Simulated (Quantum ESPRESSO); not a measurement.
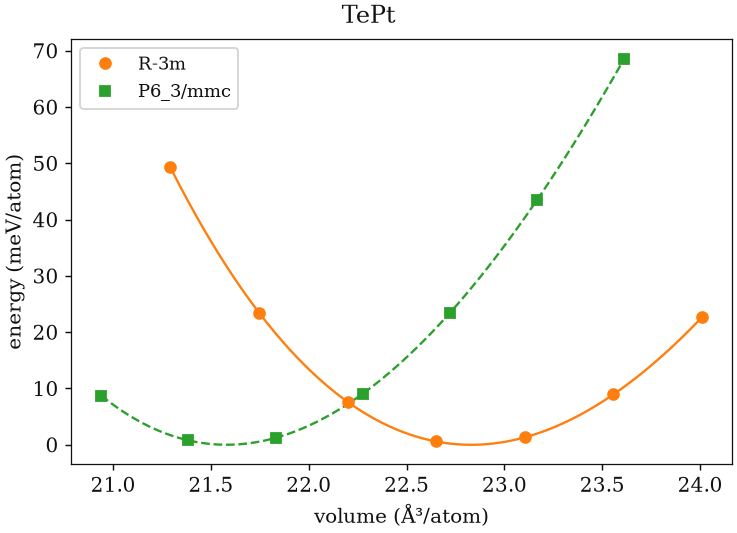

The figure shows the energy against volume, with one curve for each structure, for TePt. Each energy curve has its own zero, so the curves don't rank the structures.

How it was computed, with Quantum ESPRESSO 7.5: plane-wave DFT, no spin polarisation; energies at scaled volumes of the given cell, shape and fractions fixed, counted from the fit's minimum, third-order Birch-Murnaghan fit. Level: PBEsol.

- occupations: Fermi–Dirac
- smearing width: 0.05 eV
- potentials: GBRV 1.5 PBEsol
- wave cutoff: 612.3 eV
- density cutoff: 4898 eV

Settings that differ: R-3m: k mesh 8×8×8; P6_3/mmc: k mesh 7×7×5.

The numbers behind the figure:

R-3m:
```
volume (Å³/atom)  energy (meV/atom)
           21.29              49.32
           21.75              23.50
           22.20               7.63
           22.65               0.59
           23.10               1.32
           23.56               8.97
           24.01              22.70
```

P6_3/mmc:
```
volume (Å³/atom)  energy (meV/atom)
           20.94               8.74
           21.38               0.78
           21.83               1.22
           22.28               9.08
           22.72              23.42
           23.17              43.51
           23.61              68.60
```

Caveats: spin-orbit coupling left out, heavy elements; the atomic fractions, and in a volume scan the shape, are frozen while scaling, which makes layered, chain and framework solids too stiff.

Timing: of two timed runs behind this (PBEsol equation of state; inputs of 4 atoms), the shorter took 3.6 min of wall time and the longer 15 min, on 2 MPI ranks of Arm Neoverse V1 or Arm Neoverse V2. Launch command: `OMP_NUM_THREADS=1 mpirun -n 2 pw.x -nk 2 -in pw.in > pw.out`. The hosts were shared, so the times are rough.
